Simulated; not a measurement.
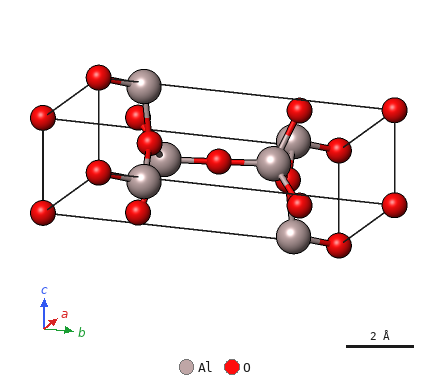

The image is a ball-and-stick drawing of a crystal, viewed from a general direction. One conventional unit cell is framed, with atoms on its boundary repeated.

Al$_{2}$O$_{3}$, space group Pnnm (No. 58), a = 4.63 Å, b = 9.61 Å, c = 3.00 Å, α = 90.00°, β = 90.00°, γ = 90.00°.

Theory: DFT r2SCAN, scalar-relativistic, plane waves, PAW. Numerical settings: plane waves up to 500 eV, a 6×4×8 mesh of k-points, Gaussian smearing of 0.05 eV, no spin polarisation.

Q: Metal or not?

A: An insulator at this level, with a gap of 4.12 eV on the k-mesh (the true edges may lie between mesh points, so the gap can be somewhat smaller).

Q: Which way would the volume go on relaxing?

A: The computed pressure is 0.0 GPa, close to zero.

Provenance: a structure listed in the Materials Project. Earlier steps of the study, as a rule a relaxation of our own, may have changed the cell and positions, so they can lie some per cent off the listed ones. The program was used for an electronic-structure calculation on it.

A run of the r2SCAN single point behind this (10 atoms in its input) took 21 s (wall time) on 2 threads of Intel Xeon Platinum 8259CL (Skylake/Cascade Lake), with a peak memory of 0.83 GiB. The host was shared, and the program was a development build.
